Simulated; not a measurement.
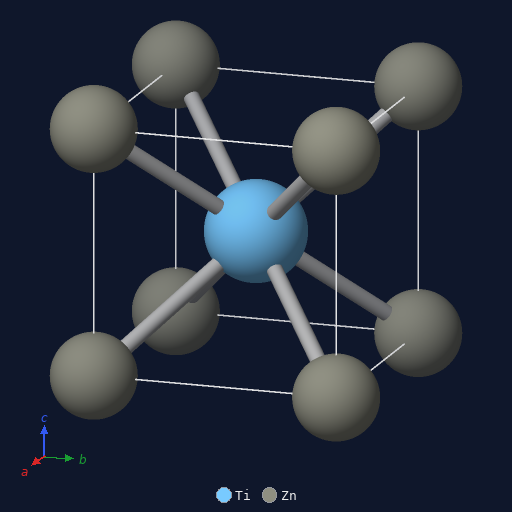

System: TiZn, space group Pm-3m (No. 221). The picture shows the cell.

The given structure:
```yaml
crystal:
  lattice:
    - [3.12375, 0.00000, 0.00000]
    - [0.00000, 3.12375, 0.00000]
    - [0.00000, 0.00000, 3.12375]
  atoms:
    - { symbol: Ti, position: [0.50000, 0.50000, 0.50000] }
    - { symbol: Zn, position: [0.00000, 0.00000, 0.00000] }
```

Computed with an electronic-structure code: all atoms of one element of a crystal moved along a line, all else fixed, by plane-wave density functional theory with PAW datasets, free energies less that of the undisturbed cell, pressure positive in compression; scalar-relativistic. Level: LDA, no spin polarisation.

wave cutoff 420 eV; k mesh 16×16×16; occupations Gaussian; smearing width 0.15 eV; k shift (0, 0, 0) (mesh steps); start as given; moved element Zn; direction (−0.5774, −0.5774, −0.5774) (Cartesian unit vector).

Describe the result: the energy change, force along the direction (sum over moved atoms), pressure and gap on the k mesh against displacement. The displacement takes the values −0.300, −0.150, 0.000, 0.075, 0.225 Å.

The energy rises on both sides of the starting structure, which is therefore the lowest of these points. The energy change is 0.2264 eV/cell at displacement −0.300 Å and 0.1227 eV/cell at 0.225 Å; the lowest computed point is at displacement 0.000 Å (0.0000 eV/cell), and no other minimum shows. The force along the direction (sum over moved atoms) falls from 1.64 eV/Å at displacement −0.300 Å to −1.14 eV/Å at 0.225 Å, and changes sign near 0.00 Å. The pressure goes from −3.518 GPa at displacement −0.300 Å to −5.141 GPa at 0.225 Å, not monotonically, with a low of −7.157 GPa at 0.000 Å.

```tsv
displacement (Å)	energy change (eV/cell)	force along the direction (sum over moved atoms) (eV/Å)	pressure (GPa)	gap on the k mesh (eV)
-0.300	0.2264	1.64	-3.518	0.05
-0.150	0.0531	0.72	-6.270	0.00
0.000	0.0000	0.00	-7.157	0.00
0.075	0.0131	-0.35	-6.937	0.00
0.225	0.1227	-1.14	-5.141	0.00
```

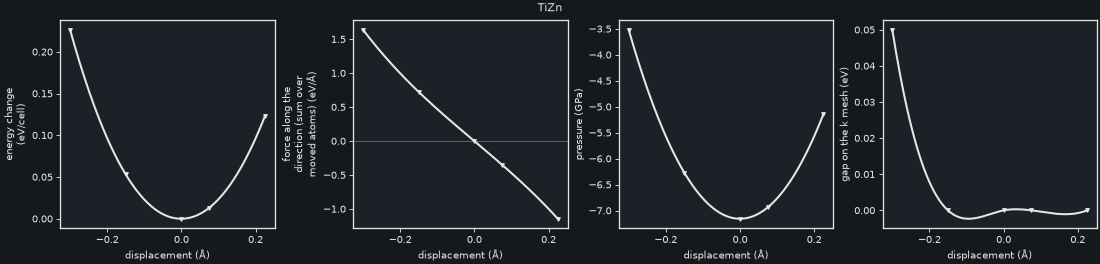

Keep in mind: reference crystal is not relaxed.

Time and hardware: 5 of the runs behind this (LDA single point; inputs of 2 atoms) needed 3.7 to 20 s of wall time each (median 18 s), on one thread (processor not recorded). The program was a development build.
